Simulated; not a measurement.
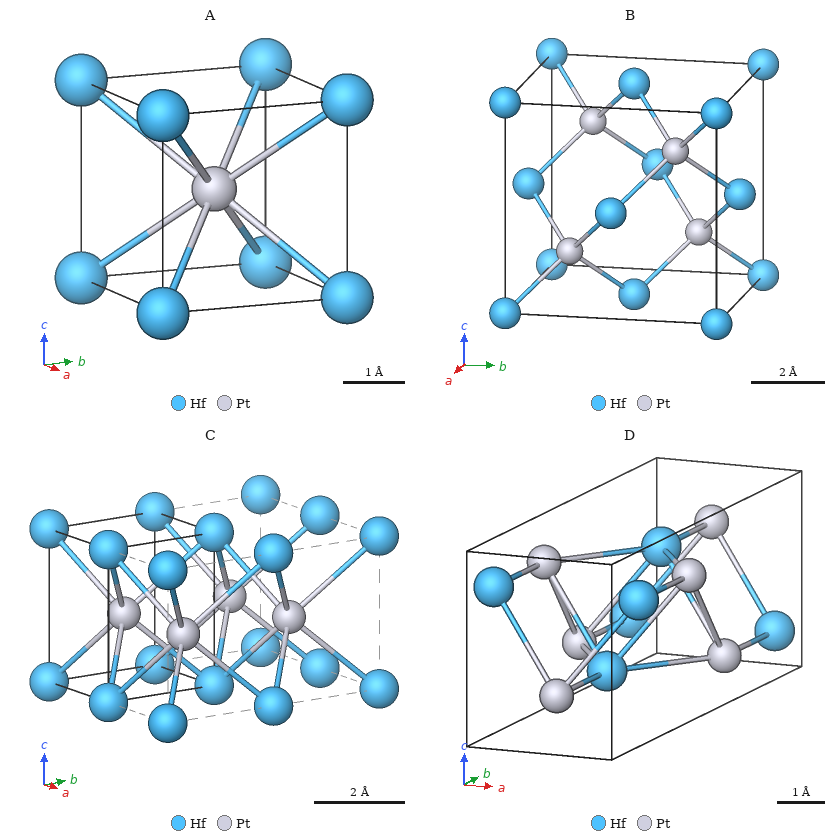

Four structures of HfPt, each relaxed to rest (conventional cells in solid outline, small ones repeated, each panel with its own scale). Method: DFT PBE, scalar-relativistic, plane waves, PAW, without spin polarisation.

### What are the structures shown?

A: caesium chloride (CsCl, B2) type, Pm-3m; B: zinc blende (sphalerite type), F-43m; C: tungsten carbide (WC) type, P-6m2; D: 8 atoms a cell on a base-centred orthorhombic lattice, Cmcm.

### Which of these is lowest in energy, and how far above it do the others lie?

D, then A (+165 meV/atom), C (+275 meV/atom) and B (+860 meV/atom), energies at zero smearing.

### Collect the results in a table.

| panel | structure | E − E(lowest) (meV/atom) | volume (Å³/atom) | gap (eV) |
| --- | --- | --- | --- | --- |
| D | Cmcm | 0 | 19.0 | metal |
| A | Pm-3m | 165 | 18.5 | metal |
| C | P-6m2 | 275 | 20.7 | metal |
| B | F-43m | 860 | 27.0 | metal |

Some of these may be structure types tried for this composition rather than known phases, and the most stable form need not be among them. Gaps are taken on the k-mesh, the band path or extra points of each run.

Wall-clock times: PBE single point (2 atoms), 8.9 s on 2 threads; PBE cell relaxation (3 runs, 2 to 4 atoms), 91 s to 6.6 min each on one thread. They ran on Arm Neoverse V1 or Arm Neoverse V2. The times give a sense of scale, and aren't a controlled comparison. The hosts were shared, and the program was a development build.
